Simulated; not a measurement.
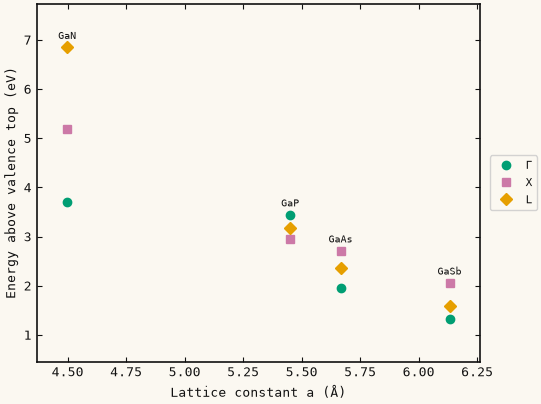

Lowest conduction level at each named k point, counted from the valence-band top at Γ, for four zincblende crystals against the lattice constant, each in a cell relaxed with r2SCAN. All by the program with PBE0, without spin-orbit coupling, no moments; potentials: built-in PAW set.

How does the value at Γ change from N to Sb?

GaN 3.70, GaP 3.44, GaAs 1.95 and GaSb 1.33 eV: it falls at each step to the heavier element.

With the valence top at Γ, which of these have their lowest conduction level there too?

GaN, GaAs and GaSb (direct among these points); GaP has it at X.

```
compound  a (Å)  k mesh  Γ (eV)  X (eV)  L (eV)
     GaN  4.498   6×6×6    3.70    5.18    6.85
     GaP  5.451   6×6×6    3.44    2.96    3.17
    GaAs  5.666   6×6×6    1.95    2.71    2.36
    GaSb  6.132   6×6×6    1.33    2.06    1.59
```

The PAW data sets were made with another functional. Spin-orbit coupling is left out, which matters for Sb and As. GaN, GaP and GaAs: the k mesh is thin for exact exchange. The usual form of GaN is wurtzite.

Cost: 4 timed runs behind this (PBE0 single point; inputs of 2 atoms) needed 22 s to 2.6 min of wall time each, on 2 threads of Arm Neoverse V2 (where recorded). Some hosts were shared with other jobs. The program was a development build.
